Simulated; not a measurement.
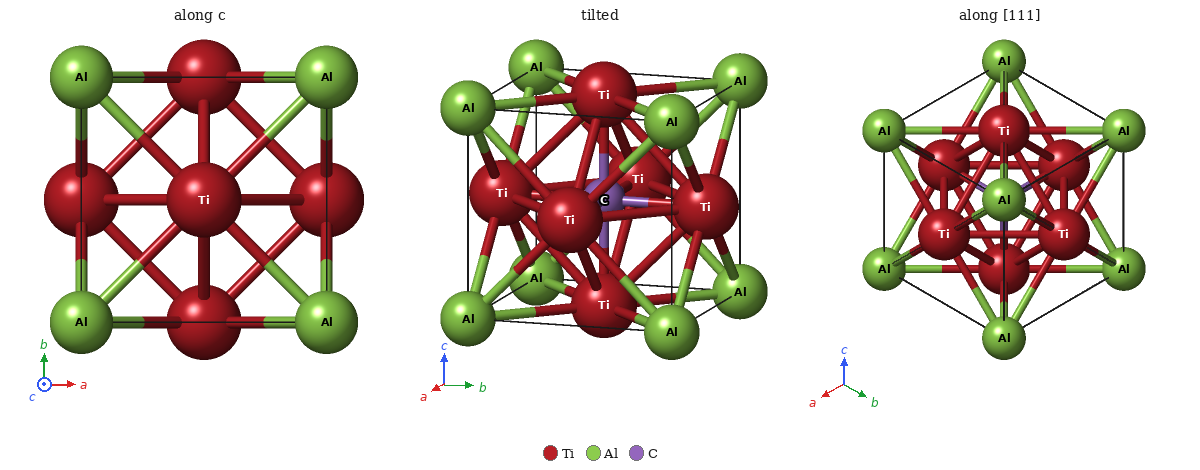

The crystal in a ball-and-stick representation, seen along the c axis, slightly off an axis and along [111]. The frame is the conventional unit cell; atoms at its boundary are shown with their periodic copies.

The box has a = 4.141 Å, b = 4.141 Å, c = 4.141 Å, α = 90.00°, β = 90.00°, γ = 90.00°.

**Find the formula by counting the atoms in the cell.**

Ti3AlC. The cell holds 3 Ti, 1 Al, 1 C, counting shared atoms by their share.

**Space group?**

Pm-3m (No. 221), with Ti on 3c, Al on 1a and C on 1b.

**Which known structure type is this?**

Cubic antiperovskite.

The structure comes from a structure based on an entry of the Materials Project. Earlier steps of the study, as a rule a relaxation of our own, may have changed the cell and positions, so they can lie some per cent off the listed ones. A calculation with the program used it as input.

Timing: a run of the PBEsol single point behind this (15 atoms in its input) took 4.8 s of wall time on 4 threads of Intel Xeon 6975P-C (Granite Rapids), with a peak memory of 1 GiB. The host was shared, so the time is rough. The program was a development build.
